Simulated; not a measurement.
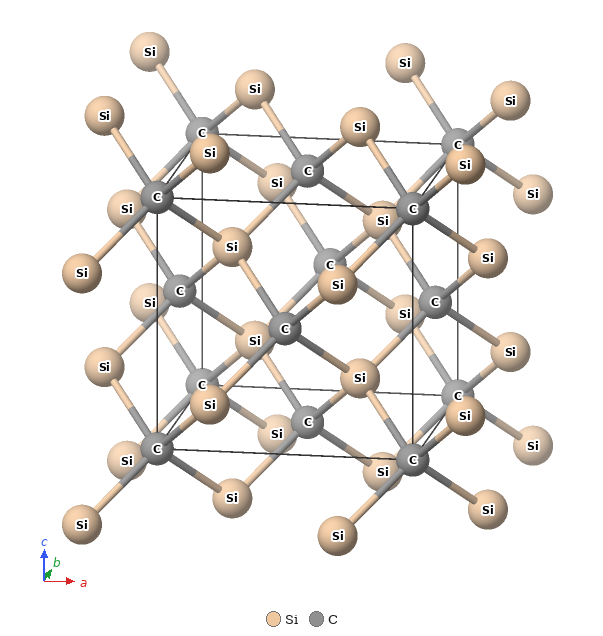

The image is a ball-and-stick drawing of a crystal, viewed slightly off an axis. The wireframe shows the conventional unit cell. The bonded neighbours beyond the faces are included. Cell: a = 4.380 Å, b = 4.380 Å, c = 4.380 Å, α = 90.00°, β = 90.00°, γ = 90.00°.

- Formula: SiC.
- The lattice is face-centred cubic and the space group F-43m (No. 216).
- The structure type is zinc blende (sphalerite type).
- The cell has 8 atoms, namely 4 Si, 4 C.
- Si is coordinated by four C in a tetrahedral arrangement at about 1.9 Å. C is linked to four Si in a tetrahedral arrangement at about 1.9 Å.
- The bonds build a three-dimensional framework.

The cell started as a structure listed in the Materials Project. Earlier steps of the study, as a rule a relaxation of our own, may have changed the cell and positions, so they can lie some per cent off the listed ones. An electronic-structure calculation with the program was run on it.

Timing: a run of the PBE single point behind this (54 atoms in its input) took 2.1 s on 4 threads of Arm Neoverse V2, with a peak memory of 0.62 GiB. The host was shared with other jobs. The program was a development build.
